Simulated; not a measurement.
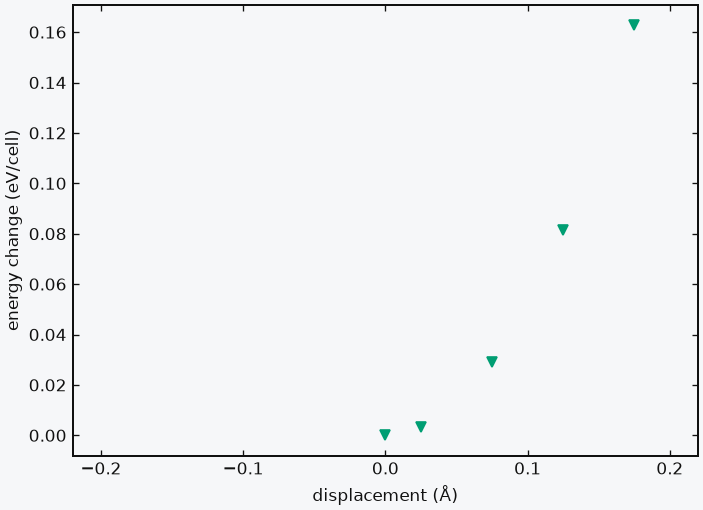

The figure shows the energy change against displacement for LiMgBN₂, space group I-4m2 (No. 119).

The given structure:
```
CELL_PARAMETERS angstrom
-1.90966 1.90966 4.44352
1.90966 -1.90966 4.44352
1.90966 1.90966 -4.44352
ATOMIC_POSITIONS crystal
Li 0.25000 0.75000 0.50000
Mg 0.75000 0.25000 0.50000
B 0.50000 0.50000 0.00000
N 0.65126 0.65126 0.00000
N 0.34874 0.34874 0.00000
```

Method: all atoms of one element of a crystal moved along a line, all else fixed, by plane-wave density functional theory with PAW datasets, free energies less that of the undisturbed cell; scalar-relativistic. Level: PBE, no spin polarisation.

- wave cutoff: 420 eV
- k mesh: 4×4×4
- occupations: Gaussian
- smearing width: 0.05 eV
- k shift: (0, 0, 0) (mesh steps)
- start: as given
- moved element: Mg
- direction: (0, 1, 0) (Cartesian unit vector)

The points at displacement −0.15, −0.05, 0.1 and 0.2 follow from computed ones by symmetry.

The points at displacement −0.200 Å, −0.150 Å, −0.100 Å, −0.050 Å, 0.050 Å, 0.100 Å, 0.150 Å and 0.200 Å are left out of the plot. What values does the calculation give there?

```json
{"displacement (Å)": "-0.200", "energy change (eV/cell)": "0.2150"}
{"displacement (Å)": "-0.150", "energy change (eV/cell)": "0.1184"}
{"displacement (Å)": "-0.100", "energy change (eV/cell)": "0.0519"}
{"displacement (Å)": "-0.050", "energy change (eV/cell)": "0.0128"}
{"displacement (Å)": "0.050", "energy change (eV/cell)": "0.0128"}
{"displacement (Å)": "0.100", "energy change (eV/cell)": "0.0519"}
{"displacement (Å)": "0.150", "energy change (eV/cell)": "0.1184"}
{"displacement (Å)": "0.200", "energy change (eV/cell)": "0.2150"}
```

Note: coarse k mesh; reference crystal is not relaxed.

Cost: 9 of the runs behind this (PBE single point; inputs of 5 atoms) needed 3.4 to 6.2 s of wall time each (median 5.6 s), on one thread of Arm Neoverse N1. Launch command: `dft run input.yaml --threads 1 --pin off --max-ram 1536MiB --backend cpu --events-out ev --progress --plain --runs-dir out`. The hosts were shared, so the times are rough. The program was a development build.
